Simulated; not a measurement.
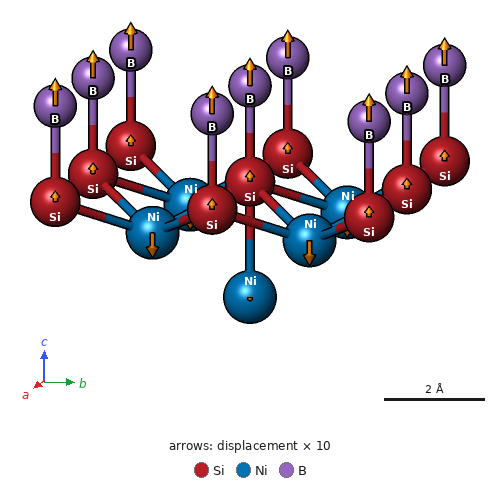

This is a constrained relaxation of a slab of composition Si4Ni4B (cut from the Pmmn phase). The starting structure is drawn; orange arrows show the displacements, magnified 10 times.

Style: ball-and-stick. Shown: the atoms within 5.0 Å of the atom that moves most (axes of the 3 × 2 repeat of the cell, outlined in the plane, without the vacuum), slightly off an axis.

Case: B put at a top Si site. The slab is the (0 0 1) face of SiNi with B on it. 4 atoms are held fixed.

Theory: DFT PBE, scalar-relativistic, plane waves, PAW. Settings: plane-wave cutoff 420 eV; k-point mesh 9 × 9 × 1; occupations gaussian; smearing width 0.1 eV; no spin polarisation; dipole correction; atoms relaxed in a fixed cell; force threshold 0.03 eV/Å; at most 70 steps.

**What happened in the run?**

The B atom moves most: 0.059 Å along the normal (+c). Largest moves by element: B 0.059 Å, Ni 0.054 Å, Si 0.024 Å. The cell stays as it was. Among the contacts that change: B–Si 1.960 → 1.995 Å, Ni–Si 2.366 → 2.401 Å, Ni–Si 2.386 → 2.415 Å. Bond angles that change, for instance: Ni–Si–Ni 138.7° → 135.3°. Over 2 accepted moves (3 points after the start) the energy falls by 23.7 meV per cell of the calculation. Largest force component left free by the constraints: 0.46 eV/Å at the start, 0.021 eV/Å at the end. 1 step only repeated the SCF at the same geometry.

Limits of the set-up: the periodic images lie only 3.1 Å apart, so the values are limited by the cell's size; an element that often carries a moment was run without spin polarisation.

The PBE relaxation behind this (9 atoms in its input) took 98 s on 2 threads of Arm Neoverse V2, with a peak memory of 0.67 GiB. The command was `dft run input.yaml --threads 2 --pin off --max-ram 5120MiB --backend cpu --events-out ev --progress --plain --runs-dir out`. The host was shared, so the time is rough. The program was a development build.
